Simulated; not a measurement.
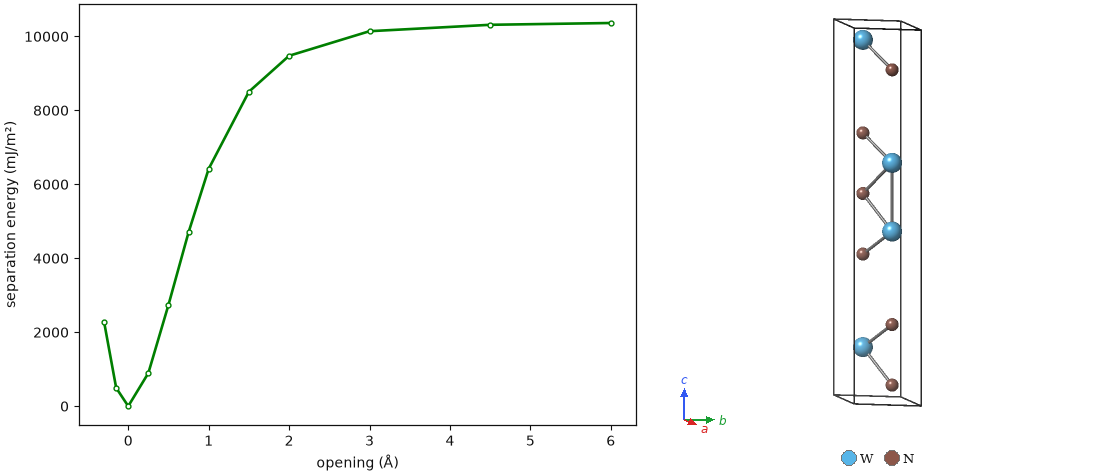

Plotted: separation energy against opening for W₂N₃, space group P6_3/mmc (No. 194). The cell is drawn beside the plot.

Starting cell:
```
CELL_PARAMETERS angstrom
-2.88466 0.00000 0.00000
-1.44233 -2.49819 0.00000
0.00000 0.00000 15.89440
ATOMIC_POSITIONS crystal
W 0.66667 0.66667 0.45436
W 0.33333 0.33333 0.13694
W 0.33333 0.33333 0.95436
W 0.66667 0.66667 0.63694
N 0.66667 0.66667 0.20683
N 0.33333 0.33333 0.38447
N 0.33333 0.33333 0.70683
N 0.66667 0.66667 0.88447
N 0.66667 0.66667 0.04565
N 0.33333 0.33333 0.54565
```

Method: rigid opening of a crystal across a plane by lengthening cell vector c along the normal, one cut a cell, unrelaxed, by plane-wave density functional theory with PAW datasets, free energies less that of the undisturbed cell; scalar-relativistic. Level: PBEsol, no spin polarisation.

```json
{"setting": "wave cutoff", "value": "420 eV"}
{"setting": "k mesh", "value": "15×15×3"}
{"setting": "occupations", "value": "Gaussian"}
{"setting": "smearing width", "value": "0.15 eV"}
{"setting": "k shift", "value": "(0, 0, 0) (mesh steps)"}
{"setting": "start", "value": "relaxed"}
{"setting": "height of the cut", "value": "0 (fraction of cell vector c)"}
```

Question: What work of separation does the curve reach?

Answer: The energy levels off at about 10400 mJ/m², the work of separating the two rigid halves, or 5180 mJ/m² for each new face on average.

Question: Is the starting structure at a minimum along this coordinate?

Answer: Yes: the energy rises on both sides of the starting structure, which is therefore a minimum along this path.

Timing: 12 of the runs behind this (PBEsol single point; inputs of 10 atoms) took 9.6 to 29 s of wall time each (median 18 s), on 2 threads of Intel Xeon at 2.8 GHz (Skylake/Cascade Lake). Launch command: `dft run input.yaml --threads 2 --pin off --max-ram 5120MiB --backend cpu --events-out ev --progress --plain --runs-dir out`. The hosts were shared, so the times are rough. The program was a development build.
